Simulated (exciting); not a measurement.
**ZrS: 7 runs along one coordinate**

System: ZrS (Fm-3m, 2 atoms in the cell).
Method: Kohn-Sham DFT of a periodic cell, PBE, all-electron LAPW+lo, shipped species files, no spin polarisation (exciting sodium).

The 7 runs differ only in the geometry, by an even scaling of the cell at fixed fractional positions. The structure derives from an entry of the Crystallography Open Database.

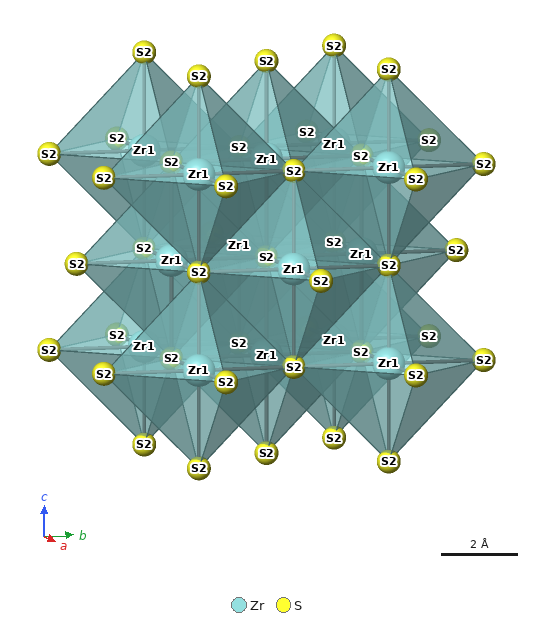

Figure 1. The structure of run 4 (polyhedral view of the cell 4 times as large as that of the calculation, set on its symmetry axes, seen slightly off an axis; polyhedra are completed across the faces of the cell; atoms are numbered from 1 in the order of the input).

## Input of run 4
```
<input>
  <title>ZrS</title>
  <structure speciespath="./" tshift="false">
    <crystal scale="1">
      <basevect>0.000000000000 4.960531077143 4.960531077143</basevect>
      <basevect>4.960531077143 0.000000000000 4.960531077143</basevect>
      <basevect>4.960531077143 4.960531077143 0.000000000000</basevect>
    </crystal>
    <species speciesfile="Zr.xml" rmt="2.29">
      <atom coord="0.000000000000 0.000000000000 0.000000000000"/>
    </species>
    <species speciesfile="S.xml" rmt="1.9">
      <atom coord="0.500000000000 0.500000000000 0.500000000000"/>
    </species>
  </structure>
  <groundstate do="fromscratch" ngridk="9 9 9" rgkmax="7" gmaxvr="14" lmaxapw="10" lmaxmat="10" lmaxvr="8" xctype="GGA_PBE" stype="Fermi Dirac" swidth="0.00183747" nempty="14" ValenceRelativity="iora*" epsengy="1e-06" epspot="1e-06" maxscl="80" tforce="true" outputlevel="normal"/>
</input>
```

Command:
```bash
OMP_NUM_THREADS=1 exciting_smp
```

Lattice vectors (Å) and fractional positions of run 4:
```
   0.000000    2.625000    2.625000
   2.625000    0.000000    2.625000
   2.625000    2.625000    0.000000
Zr  0.000000  0.000000  0.000000
S   0.500000  0.500000  0.500000
```

Run 6 has the same physical settings and fractional positions; its lattice vectors (Å) are:
```
   0.000000    2.659543    2.659543
   2.659543    0.000000    2.659543
   2.659543    2.659543    0.000000
```

## Results, with one run withheld

| run | volume per atom (Å³) | free energy per atom, from the lowest run given (meV) |
| --- | --- | --- |
| 1 | 17.003 | 18.49 |
| 2 | 17.364 | 5.52 |
| 3 | 17.726 | 0.00 |
| 4 | 18.088 | 0.63 |
| 5 | 18.450 | 6.96 |
| 6 | 18.811 | ? |
| 7 | 19.173 | 34.61 |

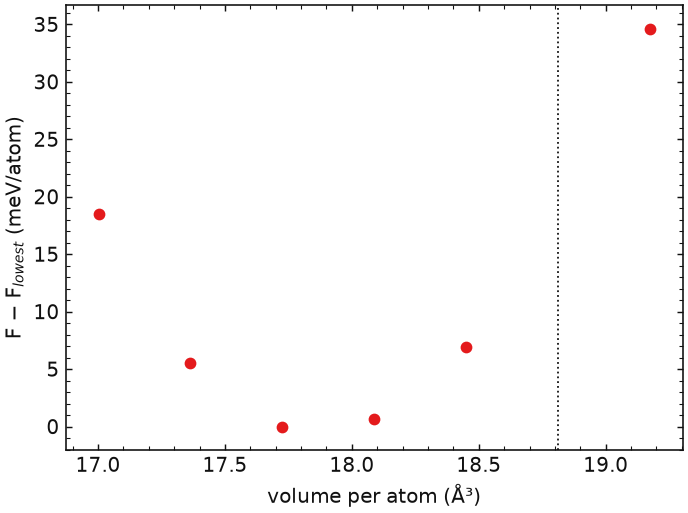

Figure 2. Free energy per atom of the runs given; the dotted line marks run 6.

What should run 6 give?

A cubic polynomial in V^(−2/3) (the Birch–Murnaghan form), fitted to the 6 runs given, misses them by at most 0.10 meV per atom. With x = V^(−2/3) − 0.14590 Å⁻², it reads F = −0.39471 − 678.38 x + 7.8207e+05 x² + 1.4415e+06 x³ (meV per atom). At run 6 it gives 18.51 meV per atom, and the run itself gives 18.62. The fit has its minimum at 17.864 Å³ per atom, where V d²F/dV² gives 134 GPa: the bulk modulus at this level, since symmetry fixes the shape and the positions.

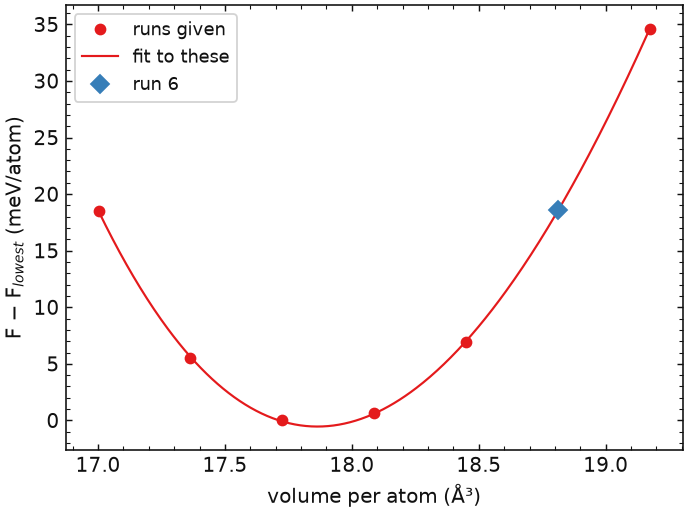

Figure 3. The fit and the withheld run.

## Some lines of the output (run 6)
```
[...]
 DOS at Fermi energy (states/Ha/cell)       :        42.13351055
 Absolute change in total energy   (target) :  0.118402E-05  ( 0.100000E-05)
 Total energy                               :     -3998.51274967
 Absolute change in total energy   (target) :  0.131871E-05  ( 0.100000E-05)
 Total energy                               :     -3998.51275103
 Absolute change in total energy   (target) :  0.136623E-05  ( 0.100000E-05)
 Absolute change in total energy   (target) :  0.127332E-05  ( 0.100000E-05)
 Total energy                               :     -3998.51274957
 DOS at Fermi energy (states/Ha/cell)       :        42.13350031
 Absolute change in total energy   (target) :  0.185038E-06  ( 0.100000E-05)
 Total energy                               :     -3998.51274984
 Absolute change in total energy   (target) :  0.260742E-06  ( 0.100000E-05)
 Total energy                               :     -3998.51275115
 DOS at Fermi energy (states/Ha/cell)       :        42.13351056
```

Wall times with 2 atoms in the input: PBE equation of state (6 runs), 28 to 64 s each; PBE single point, 33 s. They ran on one thread of AMD EPYC 9R45 (Zen 5). Each time covers all that its run computed. The hosts were shared with other jobs.
